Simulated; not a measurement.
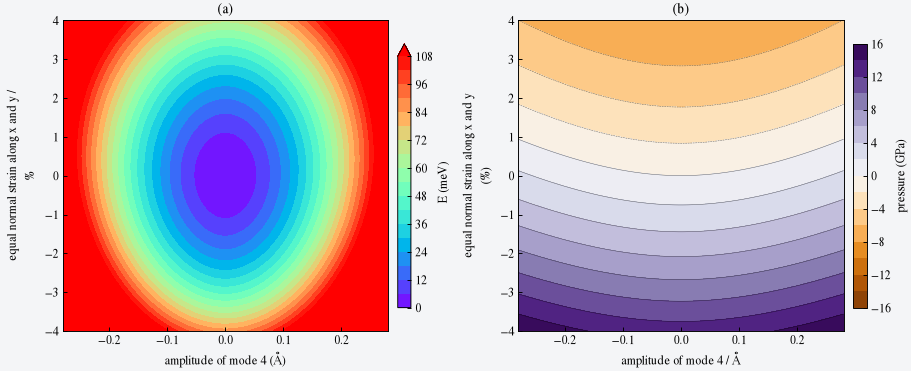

Cu (Cmcm, No. 63; 2 atoms in the cell). The energy is mapped over a normal mode and a strain (zone-centre modes of the 2-atom cell of this scan) (x along [1 0 0], y along [0 1 0], z along [0 0 1] of the conventional cell). Coordinates scanned: (1) amplitude of mode 4 (91 cm⁻¹), largest displacement in the unstrained cell; (2) equal normal strain along x and y. Nothing is relaxed (the pattern is fixed in fractional coordinates). The scan uses a 5 × 5 grid; 15 points were computed and 10 follow by symmetry. Points are written as (first, second). Energies: meV per cell, counted from the lowest grid point. Method: DFT PBE, scalar-relativistic, plane waves, PAW. Settings: cutoff 520 eV, k-mesh 18×18×18, gaussian smearing 0.15 eV, no spin polarisation.

Panel (a) is the energy and panel (b) the computed pressure on the same grid.

The picture shows filled contours, one colour for all values above the top of the scale. Between grid points the surface is interpolated.

Question: How does the pressure vary over the map, and what is it at the lowest grid point?

Answer: It runs from −7.9 GPa at (0.00 Å, 4 %) to 15.8 GPa at (−0.28 Å, −4 %). At the lowest grid point, (0.00 Å, 0 %), it is 0.0 GPa.

PAW datasets: the set soft_1.

Run time: the run behind this (2 atoms in its input) took 13 min of wall time on 2 threads of Arm Neoverse N1. The command was `dft run input.yaml --threads 2 --pin off --max-ram 4096MiB --backend cpu --events-out ev --progress --plain --runs-dir out`. The host was shared, and the program was a development build.
